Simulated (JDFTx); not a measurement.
## GaP: single-point calculation at one volume of an equation of state

System: GaP (F-43m, 2 atoms in the cell).
Method: Kohn-Sham DFT of a periodic cell, r2SCAN, SG15-PBE-1.2, no spin polarisation (JDFTx 1.7.0 (patched build)).

The structure derives from an entry of the Crystallography Open Database. It belongs to a series of runs on one base structure; here: volume scaled by 1.06.

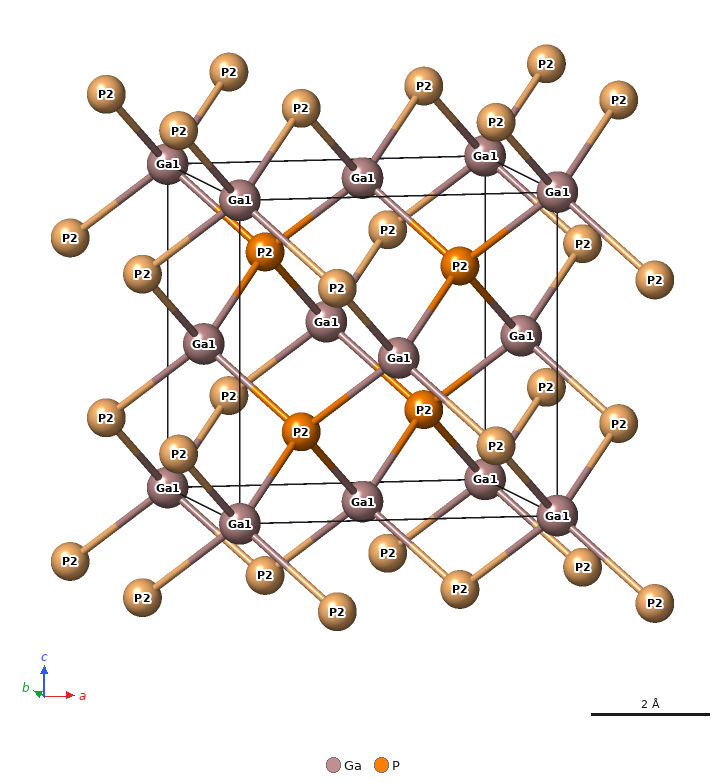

*The structure (ball-and-stick view of the cell 4 times as large as that of the calculation, set on its symmetry axes, seen slightly off an axis; neighbours outside the cell are drawn fainter; atoms are numbered from 1 in the order of the input).*

Near neighbours in the crystal (not all of them lie inside the picture): Ga has 4 P at 2.41 Å; P has 4 Ga at 2.41 Å.

### Input file
```
lattice \
    0.0000000000     5.2509816883     5.2509816883 \
    5.2509816883     0.0000000000     5.2509816883 \
    5.2509816883     5.2509816883     0.0000000000
coords-type Cartesian
ion Ga     0.0000000000     0.0000000000     0.0000000000 1
ion P      7.8764725324     7.8764725324     7.8764725324 1

ion-species pseudo/Ga.upf
ion-species pseudo/P.upf
elec-cutoff 40 320
elec-ex-corr mgga-x-r2scan mgga-c-r2scan
kpoint-folding 6 6 6
elec-smearing Fermi 0.0018374661
elec-n-bands 15
electronic-SCF nIterations 100 energyDiffThreshold 1e-09
electronic-minimize nIterations 30 energyDiffThreshold 1e-7
forces-output-coords Cartesian

dump-name run.$VAR
dump End Ecomponents EigStats BandEigs Kpoints Forces Stress ElecDensity KEdensity
```

Hardware: 1 thread of Arm Neoverse V1, 24 GiB of memory available, shared host.

Launched with:
```bash
jdftx -c 1 -i GaP.in -o GaP.out
```

### Output
```
*************** JDFTx 1.7.0 (patched build) ***************

Input parsed successfully to the following command list (including defaults):
[... the input with its defaults ...]

---------- Setting up symmetries ----------

Found 48 point-group symmetries of the bravais lattice
Found 24 space-group symmetries with basis
Applied RMS atom displacement 4.33004e-11 bohrs to make symmetries exact.

---------- Initializing the Grid ----------
R =
[            0      5.25098      5.25098  ]
[      5.25098            0      5.25098  ]
[      5.25098      5.25098            0  ]
unit cell volume = 289.569
G =
[  -0.598287   0.598287   0.598287  ]
[   0.598287  -0.598287   0.598287  ]
[   0.598287   0.598287  -0.598287  ]
Minimum fftbox size, Smin = [  60  60  60  ]
Chosen fftbox size, S = [  60  60  60  ]

---------- Initializing tighter grid for wavefunction operations ----------
R =
[            0      5.25098      5.25098  ]
[      5.25098            0      5.25098  ]
[      5.25098      5.25098            0  ]
unit cell volume = 289.569
G =
[  -0.598287   0.598287   0.598287  ]
[   0.598287  -0.598287   0.598287  ]
[   0.598287   0.598287  -0.598287  ]
Minimum fftbox size, Smin = [  44  44  44  ]
Chosen fftbox size, S = [  48  48  48  ]

---------- Exchange Correlation functional ----------
Initialized LibXC exchange functional 'Re-regularized SCAN exchange by Furness et al'
Initialized LibXC correlation functional 'Re-regularized SCAN correlation by Furness et al'

---------- Setting up pseudopotentials ----------
Width of ionic core gaussian charges (only for fluid interactions / plotting) set to 0

Reading pseudopotential file 'pseudo/Ga.upf':
  'Ga' pseudopotential, 'PBE' functional
  Generated using ONCVPSP code by D. R. Hamann
  13 valence electrons, 0 orbitals, 6 projectors, 602 radial grid points, with lMax = 2
  Core radius for overlap checks: 2.11 bohrs.

Reading pseudopotential file 'pseudo/P.upf':
  'P' pseudopotential, 'PBE' functional
  Generated using ONCVPSP code by D. R. Hamann
  5 valence electrons, 0 orbitals, 4 projectors, 602 radial grid points, with lMax = 1
  Core radius for overlap checks: 1.79 bohrs.

Initialized 2 species with 2 total atoms.

Folded 1 k-points by 6x6x6 to 216 k-points.

---------- Setting up k-points, bands, fillings ----------
Adding inversion symmetry to k-mesh for non-inversion-symmetric unit cell.
Reduced to 16 k-points under symmetry.
Computing the number of bands and number of electrons
Calculating initial fillings.
nElectrons:  18.000000   nBands: 15   nStates: 16

----- Setting up reduced wavefunction bases (one per k-point) -----
average nbasis = 3500.171 , ideal nbasis = 3498.932

---------- Setting up ewald sum ----------
Optimum gaussian width for ewald sums = 2.384905 bohr.
Real space sum over 1331 unit cells with max indices [  5  5  5  ]
Reciprocal space sum over 2197 terms with max indices [  6  6  6  ]

---------- Allocating electronic variables ----------
Initializing wave functions:  (No orbitals for LCAO)  bandwidth-limited random numbers

Setting the auxilliary hamiltonian equal to the subspace hamiltonian.

-------- Electronic minimization -----------
Will mix electronic and kinetic density at each iteration.
	FillingsUpdate:  mu: +0.836555541  nElectrons: 18.000000
	FillingsUpdate:  mu: -0.235176247  nElectrons: 18.000000
SCF: Cycle:  0   F: -51.752803184154260   dF: -1.293e+01   |Residual|: 5.469e+00   |deigs|: 1.400e+00
	FillingsUpdate:  mu: -0.247765626  nElectrons: 18.000000
SCF: Cycle:  1   F: -58.343609033179753   dF: -6.591e+00   |Residual|: 1.307e+01   |deigs|: 5.225e-01
	FillingsUpdate:  mu: -1.279807878  nElectrons: 18.000000
SCF: Cycle:  2   F: +30.318917884714551   dF: +8.866e+01   |Residual|: 6.380e+01   |deigs|: 8.006e+00
	FillingsUpdate:  mu: -0.259674064  nElectrons: 18.000000
SCF: Cycle:  3   F: -54.409590902597003   dF: -8.473e+01   |Residual|: 2.964e+01   |deigs|: 7.355e+00
	FillingsUpdate:  mu: -0.306857722  nElectrons: 18.000000
SCF: Cycle:  4   F: -53.118451661256643   dF: +1.291e+00   |Residual|: 3.265e+01   |deigs|: 1.394e-01
	FillingsUpdate:  mu: -0.274758200  nElectrons: 18.000000
SCF: Cycle:  5   F: -53.191318325455924   dF: -7.287e-02   |Residual|: 3.313e+01   |deigs|: 1.305e-01
	FillingsUpdate:  mu: +0.481061626  nElectrons: 18.000000
SCF: Cycle:  6   F: -65.023576279454659   dF: -1.183e+01   |Residual|: 6.067e+00   |deigs|: 2.292e+00
	FillingsUpdate:  mu: +0.100000000  nElectrons: 18.000000
SCF: Cycle:  7   F: -70.875198718277844   dF: -5.852e+00   |Residual|: 1.673e+01   |deigs|: 5.204e-01
	FillingsUpdate:  mu: +0.144612738  nElectrons: 18.000000
SCF: Cycle:  8   F: -70.870902031941625   dF: +4.297e-03   |Residual|: 1.702e+01   |deigs|: 1.485e-02
	FillingsUpdate:  mu: +0.216445915  nElectrons: 18.000000
SCF: Cycle:  9   F: -71.318178688549864   dF: -4.473e-01   |Residual|: 1.228e+01   |deigs|: 1.438e-01
	FillingsUpdate:  mu: +0.285415828  nElectrons: 18.000000
SCF: Cycle: 10   F: -71.594065603337171   dF: -2.759e-01   |Residual|: 7.582e+00   |deigs|: 6.898e-02
	FillingsUpdate:  mu: +0.284998612  nElectrons: 18.000000
SCF: Cycle: 11   F: -71.569506911722485   dF: +2.456e-02   |Residual|: 5.007e+00   |deigs|: 3.459e-02
	FillingsUpdate:  mu: +0.281450133  nElectrons: 18.000000
SCF: Cycle: 12   F: -71.642056243641491   dF: -7.255e-02   |Residual|: 3.722e+00   |deigs|: 5.254e-02
	FillingsUpdate:  mu: +0.232202831  nElectrons: 18.000000
SCF: Cycle: 13   F: -68.730049955493868   dF: +2.912e+00   |Residual|: 9.766e+00   |deigs|: 5.346e-01
	FillingsUpdate:  mu: +0.113705726  nElectrons: 18.000000
SCF: Cycle: 14   F: -71.125381654684162   dF: -2.395e+00   |Residual|: 1.145e+01   |deigs|: 2.185e-01
	FillingsUpdate:  mu: +0.177463863  nElectrons: 18.000000
SCF: Cycle: 15   F: -71.548350199326293   dF: -4.230e-01   |Residual|: 4.110e+00   |deigs|: 2.536e-01
	FillingsUpdate:  mu: +0.261083303  nElectrons: 18.000000
SCF: Cycle: 16   F: -71.676531102355483   dF: -1.282e-01   |Residual|: 1.143e+00   |deigs|: 1.362e-01
	FillingsUpdate:  mu: +0.277707804  nElectrons: 18.000000
SCF: Cycle: 17   F: -71.679527788341588   dF: -2.997e-03   |Residual|: 1.880e+00   |deigs|: 4.599e-02
	FillingsUpdate:  mu: +0.274074735  nElectrons: 18.000000
SCF: Cycle: 18   F: -71.679939039239144   dF: -4.113e-04   |Residual|: 1.386e+00   |deigs|: 5.848e-03
	FillingsUpdate:  mu: +0.271004128  nElectrons: 18.000000
SCF: Cycle: 19   F: -71.682668851860967   dF: -2.730e-03   |Residual|: 2.237e-01   |deigs|: 2.778e-02
	FillingsUpdate:  mu: +0.273422465  nElectrons: 18.000000
SCF: Cycle: 20   F: -71.682941589058700   dF: -2.727e-04   |Residual|: 3.286e-02   |deigs|: 7.362e-03
	FillingsUpdate:  mu: +0.274863175  nElectrons: 18.000000
SCF: Cycle: 21   F: -71.682987049512420   dF: -4.546e-05   |Residual|: 2.121e-02   |deigs|: 1.373e-03
	FillingsUpdate:  mu: +0.275183567  nElectrons: 18.000000
SCF: Cycle: 22   F: -71.682990207719129   dF: -3.158e-06   |Residual|: 5.533e-03   |deigs|: 4.580e-04
	FillingsUpdate:  mu: +0.275078514  nElectrons: 18.000000
SCF: Cycle: 23   F: -71.682990588255777   dF: -3.805e-07   |Residual|: 8.465e-04   |deigs|: 1.472e-04
	FillingsUpdate:  mu: +0.275080859  nElectrons: 18.000000
SCF: Cycle: 24   F: -71.682990658214848   dF: -6.996e-08   |Residual|: 5.024e-04   |deigs|: 2.620e-05
	FillingsUpdate:  mu: +0.275062845  nElectrons: 18.000000
SCF: Cycle: 25   F: -71.682990689210840   dF: -3.100e-08   |Residual|: 1.190e-04   |deigs|: 4.704e-05
	FillingsUpdate:  mu: +0.275066796  nElectrons: 18.000000
SCF: Cycle: 26   F: -71.682990697166161   dF: -7.955e-09   |Residual|: 7.466e-05   |deigs|: 1.845e-05
	FillingsUpdate:  mu: +0.275068199  nElectrons: 18.000000
SCF: Cycle: 27   F: -71.682990701384668   dF: -4.219e-09   |Residual|: 3.011e-05   |deigs|: 1.397e-05
	FillingsUpdate:  mu: +0.275068786  nElectrons: 18.000000
SCF: Cycle: 28   F: -71.682990702276584   dF: -8.919e-10   |Residual|: 2.190e-05   |deigs|: 1.437e-05
	FillingsUpdate:  mu: +0.275069029  nElectrons: 18.000000
SCF: Cycle: 29   F: -71.682990702753770   dF: -4.772e-10   |Residual|: 1.828e-05   |deigs|: 4.042e-05
SCF: Converged (|Delta E|<1.000000e-09 for 2 iters).

Setting wave functions to eigenvectors of Hamiltonian

# Stress tensor in Cartesian coordinates [Eh/a0^3]:
[   0.00019605            0            0  ]
[            0   0.00019605            0  ]
[            0            0   0.00019605  ]

# Ionic positions in cartesian coordinates:
ion Ga  -0.000000000025000  -0.000000000025000  -0.000000000025000 1
ion P   7.876472532424999   7.876472532424999   7.876472532424999 1

# Forces in Cartesian coordinates:
force Ga  -0.000000000000000  -0.000000000000000   0.000000000000000 1
force P  -0.000000000000000   0.000000000000000   0.000000000000000 1

# Energy components:
   Eewald =      -47.3109114385160581
       EH =       25.8835702591650119
     Eloc =      -61.7340798127123378
      Enl =      -41.1398092810169089
      Exc =      -10.0905163594975615
       KE =       62.7087559301392901
-------------------------------------
     Etot =      -71.6829907024385591
       TS =        0.0000000003152051
-------------------------------------
        F =      -71.6829907027537701

IonicMinimize: Iter:   0  F: -71.682990702753770  |grad|_K:        nan
IonicMinimize: None of the convergence criteria satisfied after 0 iterations.

Dumping 'run.eigStats' ...
	eMin: -0.283909 at state 12 ( [ +0.000000 +0.500000 +0.500000 ] spin 0 )
	HOMO: +0.246621 at state 0 ( [ +0.000000 +0.000000 +0.000000 ] spin 0 )
	mu  : +0.275069
	LUMO: +0.301812 at state 0 ( [ +0.000000 +0.000000 +0.000000 ] spin 0 )
	eMax: +0.743680 at state 12 ( [ +0.000000 +0.500000 +0.500000 ] spin 0 )
	HOMO-LUMO gap: +0.055191
	Optical gap  : +0.055191 at state 0 ( [ +0.000000 +0.000000 +0.000000 ] spin 0 )
Done!
```

### Key numbers

| quantity | value |
| --- | --- |
| outcome | converged |
| space group (tolerance 0.01 Å) | F-43m (216) |
| electrons treated | 18 |
| free energy | −1950.5935 eV |
| gap on the k-point mesh | 1.50 eV |
| pressure | −5.77 GPa |
| largest force (length of the vector) | under 0.001 eV/Å |
| wall time | 7 min |
| peak memory | 0.17 GiB |

### Remarks

Points of doubt noted for this run: metagga forces on grid. The cell is under a tension of 5.8 GPa at this level, so it is not at its volume of zero pressure.
